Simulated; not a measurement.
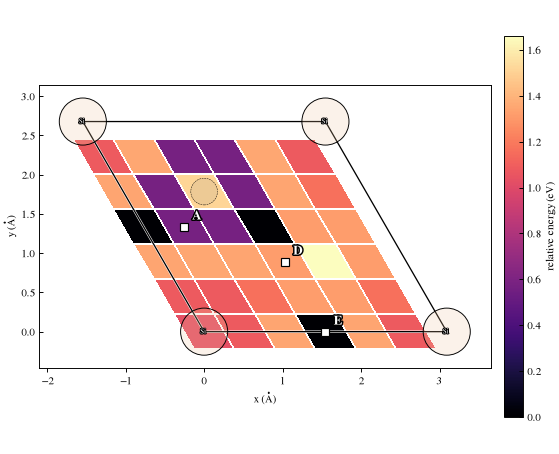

N on a SiC(001) slab cut from the P6_3mc phase, its upper half relaxed before the scan (8 atoms of substrate and one adsorbate in a 1 × 1 cell). 
- N is moved over the surface cell; relaxed at each place: the height of the adsorbate's atoms; substrate rigid; the origin of the map has the adsorbate above Si8.
- Places are given modulo a cell vector. The map is drawn in real space over the plane of the surface.
- Grid: 6 × 6 points; 10 points were computed and 26 follow by symmetry.
- Energies: eV, counted from the lowest grid point.
- With one adsorbate in each 1 × 1 cell, its nearest image is 3.1 Å away, so neighbouring adsorbates interact.
- The calculation used DFT PBE, scalar-relativistic, plane waves, PAW. Settings: cutoff 420 eV, k-mesh 9×9×1, gaussian smearing 0.05 eV, spin-polarised.

In the figure: one coloured cell a grid point, labelled circles for the atoms of the top layer and small ones for the second layer, the outline of one cell of the plane, lettered points.

Q: Rank the lettered points by energy, lowest first.

A: E (0.00 eV), A (0.57 eV), D (1.32 eV).

Q: What kind of point is each of D, E: minimum, saddle, maximum or slope?

A: D: saddle point; E: minimum. (In these two coordinates alone; a stationary point may lie a little off the grid point.)

PAW datasets: the set soft_1.

Timing: the run behind this (9 atoms in its input) took 28 min of wall time on one thread of Arm Neoverse V2. Command: `dft run input.yaml --threads 1 --pin off --max-ram 3072MiB --backend cpu --events-out ev --progress --plain --runs-dir out`. The host was shared, and the program was a development build.
